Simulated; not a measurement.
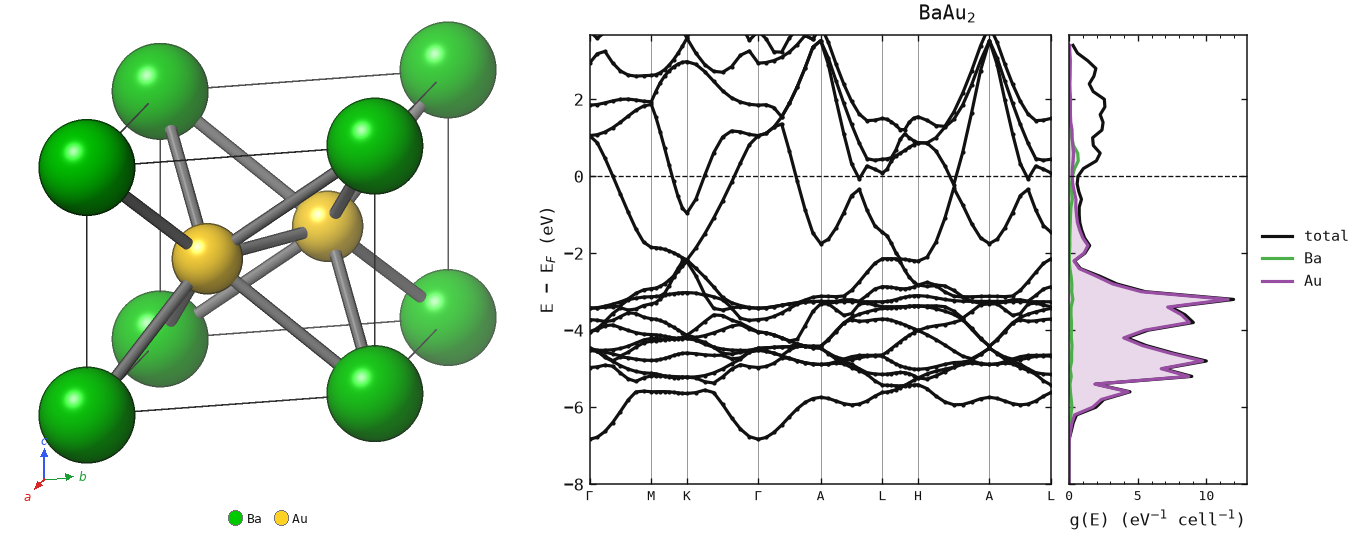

Band structure and density of states, beside the structure. Energies are counted from the Fermi level. The path runs straight from each named point to the next. The partial curves are projected on Löwdin-orthogonalised atomic shells; they sum to less than the total at higher energies, where shells without a projector contribute.

System: BaAu2, space group P6/mmm, 3 atoms in the cell.

```yaml
crystal:
  lattice:
    - [4.80400, 0.00000, 0.00000]
    - [-2.40200, 4.16039, 0.00000]
    - [0.00000, 0.00000, 4.11900]
  atoms:
    - { symbol: Ba, position: [0.00000, 0.00000, 0.00000] }
    - { symbol: Au, position: [0.33333, 0.66667, 0.50000] }
    - { symbol: Au, position: [0.66667, 0.33333, 0.50000] }
```

Method: DFT, PBE, PAW with the program's default frozen-core files, scalar-relativistic, no spin polarisation, 9×9×9 k mesh, 420 eV cutoff.

> Metal, semiconductor or insulator?

A metal: 2 bands cross the Fermi level along this path.

> What is the density of states at the Fermi level?

The density of states at the Fermi level isn't well fixed here: it changes fast, and within 0.3 eV it runs from 0.58 to 1.5 per eV and cell.

> Which levels at H lie nearest to the Fermi level?

At H the nearest levels lie 2.20 eV below and 0.87 eV above the Fermi level.

Spin-orbit coupling is left out, which matters for Au.

Timing: the run behind this (3 atoms in its input) took 38 s (wall time) on one thread (processor not recorded). Command: `dft run input.yaml --threads 1 --pin off --max-ram 3072MiB --backend cpu --events-out ev --progress --plain --runs-dir out`. The program was a development build.
